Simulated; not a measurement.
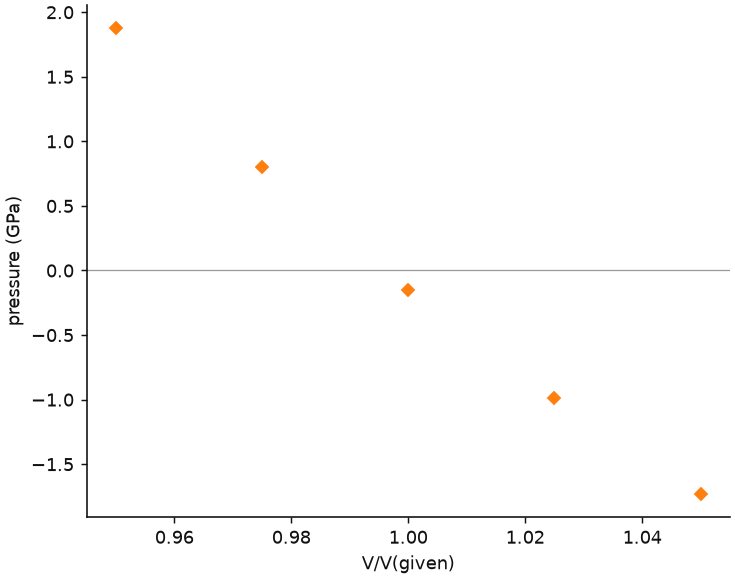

The plot gives the computed pressure against V/V(given) for Mg, space group I4/mmm (No. 139).

Structure:
```
CELL_PARAMETERS angstrom
-1.83599 1.83599 1.67940
1.83599 -1.83599 1.67940
1.83599 1.83599 -1.67940
ATOMIC_POSITIONS crystal
Mg 0.00000 0.00000 0.00000
```

Computed with an electronic-structure code: periodic Kohn-Sham DFT of a crystal at fixed atoms, scaled to the stated factor times the given cell; pressure positive in compression. Level: PBEsol.

- method: frozen-core PAW
- relativity: scalar
- k mesh: 15×15×15
- occupations: Fermi–Dirac
- smearing width: 0.05 eV
- wave cutoff: 420 eV
- PAW set: soft_2

V(given) is 22.64 Å³/atom.

From this curve and the settings, what does the calculation give for the largest field gradient Vzz at the same points?

The largest field gradient Vzz rises from −0.258 1e21 V/m² at V/V(given) 0.950 to −0.229 1e21 V/m² at 1.050.

```
V/V(given)  largest field gradient Vzz (1e21 V/m²)
     0.950                                  -0.258
     0.975                                  -0.249
     1.000                                  -0.242
     1.025                                  -0.235
     1.050                                  -0.229
```

Keep in mind: PAW files made with PBE; no gap: field gradients move with the k mesh; the atomic fractions, and in a volume scan the shape, are frozen while scaling, which makes layered, chain and framework solids too stiff.

Timing: 5 timed runs behind this took 4.2 to 9.7 s of wall time each (median 4.4 s), on one thread (processor not recorded). Launch command: `dft run input.yaml --threads 1 --pin off --max-ram 2048MiB --backend cpu --events-out ev --progress --plain --runs-dir out`. The program was a development build.
